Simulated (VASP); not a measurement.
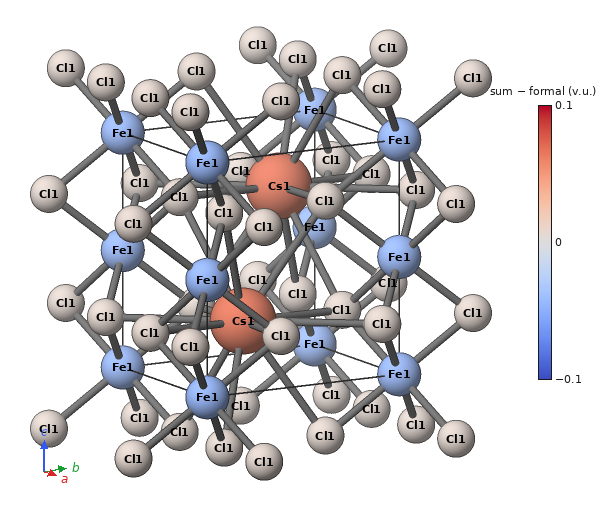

Atoms of CsFeCl$_{3}$ (P6_3/mmc, No. 194) coloured by their computed bond-valence sum less the size of their formal valence (view slightly off an axis).

Bond valence s = exp((R0 − d)/b), R0 fitted to published crystal structures with b = 0.37 Å; R0 in Å: Cs+–Cl 2.781; Fe2+–Cl 2.073.

Origin of the cell: an entry of the Crystallography Open Database, as set up for an electronic-structure calculation.

```
CELL_PARAMETERS angstrom
7.24600 0.00000 0.00000
-3.62300 6.27522 0.00000
0.00000 0.00000 6.04000
ATOMIC_POSITIONS crystal
Cs 0.66667 0.33333 0.25000
Cs 0.33333 0.66667 0.75000
Fe 0.00000 0.00000 0.50000
Fe 0.00000 0.00000 0.00000
Cl 0.31508 0.15754 0.75000
Cl 0.15754 0.84246 0.25000
Cl 0.84246 0.68492 0.75000
Cl 0.68492 0.84246 0.25000
Cl 0.84246 0.15754 0.75000
Cl 0.15754 0.31508 0.25000
```

Site labels: Cs1 at 0.667, 0.333, 0.250; Fe1 at 0.000, 0.000, 0.500; Cl1 at 0.315, 0.158, 0.750.

Give the sums of all sites.

Answer.
```json
{"site": "Cs1", "x, y, z": "0.667, 0.333, 0.250", "formal valence": "+1", "bond-valence sum": "1.06", "difference": "0.06"}
{"site": "Fe1", "x, y, z": "0.000, 0.000, 0.500", "formal valence": "+2", "bond-valence sum": "1.96", "difference": "-0.04"}
{"site": "Cl1", "x, y, z": "0.315, 0.158, 0.750", "formal valence": "−1", "bond-valence sum": "1.01", "difference": "0.01"}
```

Is the structure strained by this measure?

Answer. The global instability index (root mean square of the differences over all atoms) is 0.03 v.u.: little strain. The cell was not relaxed for this table, and a volume that is off by a few per cent shifts all sums together.

Cost: the PBE single point behind this (10 atoms in its input) took 14 min of wall time on one MPI rank of Intel Xeon Platinum 8488C (Sapphire Rapids). The command was `mpirun -np 1 vasp_std > vasp.out`. The host was shared with other jobs, which can slow a run.
